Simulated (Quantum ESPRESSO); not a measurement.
# Run report: Sb, geometry relaxation (part 4 of 4)

Sb (2 atoms in the cell); Kohn-Sham DFT of a periodic cell, PBEsol, GBRV 1.5 PBEsol, no spin polarisation (Quantum ESPRESSO 7.5); cutoff 612.26 eV, 6×4×4 k-mesh, fermi-dirac of 0.05 eV. The structure derives from a Materials Project entry.

Geometry of the input (Å; fractional positions):
```
3.1536  0.0000  0.0000
0.0000  4.3475  0.0000
-0.0393  0.0000  4.4059
Sb 0.0114  0.2500  0.2412
Sb 0.9886  0.7500  0.7588
```

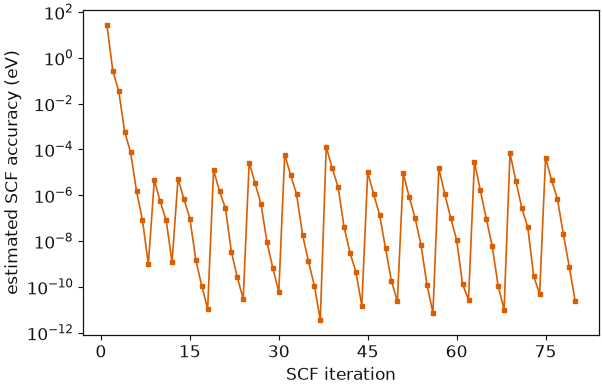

Figure 1. Convergence of the self-consistent field: estimated SCF accuracy against the iteration. The field takes 80 iterations in all.

**Key numbers**

| quantity | value |
| --- | --- |
| outcome | converged |
| space group (tolerance 0.01 Å) | P2₁/m (11) |
| electrons treated | 30 |
| free energy | −5023.1783 eV |
| Fermi energy | 9.729 eV |
| gap on the k-point mesh | none (metallic) |
| pressure | −2.63 GPa |
| final volume | 60.41 Å³ |
| largest force (length of the vector) at the end | 0.009 eV/Å |
| final cell | a = 3.154 Å, b = 4.348 Å, c = 4.406 Å, α = 90.00°, β = 90.51°, γ = 90.00° |
| wall time | 2.2 min (CPU time 4.4 min) |
| peak memory | 0.3 GiB |

**Remarks**

Points of doubt noted for this run: coarse mesh.

Hardware used: 2 MPI ranks of Intel Xeon Platinum 8259CL (Skylake/Cascade Lake). The host was shared with other jobs.
